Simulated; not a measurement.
System: CdAu, space group Pm-3m (No. 221).

Starting cell:
```
CELL_PARAMETERS angstrom
3.38857 0.00000 0.00000
0.00000 3.38857 0.00000
0.00000 0.00000 3.38857
ATOMIC_POSITIONS crystal
Cd 0.50000 0.50000 0.50000
Au 0.00000 0.00000 0.00000
```

Method: third-order Birch-Murnaghan fit to density functional energies at scaled volumes of the given relaxed cell, shape and atoms relaxed at each volume (as far as symmetry leaves them free); energies count from the fitted minimum; plane waves with PAW datasets, Γ-centred k mesh. Level: PBE, no spin polarisation.

```json
{"setting": "wave cutoff", "value": "420 eV"}
{"setting": "k mesh", "value": "12×12×12"}
{"setting": "occupations", "value": "Gaussian"}
{"setting": "smearing width", "value": "0.1 eV"}
```

Describe the result: the energy above the minimum and pressure against volume. The volume takes the values 17.120, 17.704, 18.287, 18.871, 19.455, 20.038, 20.622, 21.400 Å³/atom.

A third-order Birch–Murnaghan fit gives V0 = 19.44 Å³/atom, B0 = 91.4 GPa and B′ = 5.8. The energy above the minimum is 105.7 meV/atom at volume 17.120 Å³/atom and 45.2 meV/atom at 21.400 Å³/atom; the lowest computed point is at volume 19.455 Å³/atom (0.0 meV/atom), in a single well. The pressure falls from 16.85 GPa at volume 17.120 Å³/atom to −6.65 GPa at 21.400 Å³/atom, and changes sign near 19.45 Å³/atom. The solid is metallic at every point.

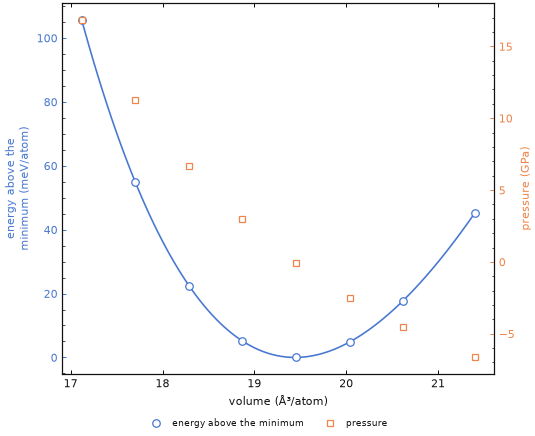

Wall times with 2 atoms in the input, where recorded: PBE single point (7 runs), 3.6 to 5.3 s each; PBE cell relaxation, 25 s. They ran on one thread of Arm Neoverse V1. Launch command: `dft run input.yaml --threads 1 --pin off --max-ram 2560MiB --backend cpu --events-out ev --progress --plain --runs-dir out`. The times give a sense of scale, and aren't a controlled comparison. The hosts were shared, and the program was a development build.
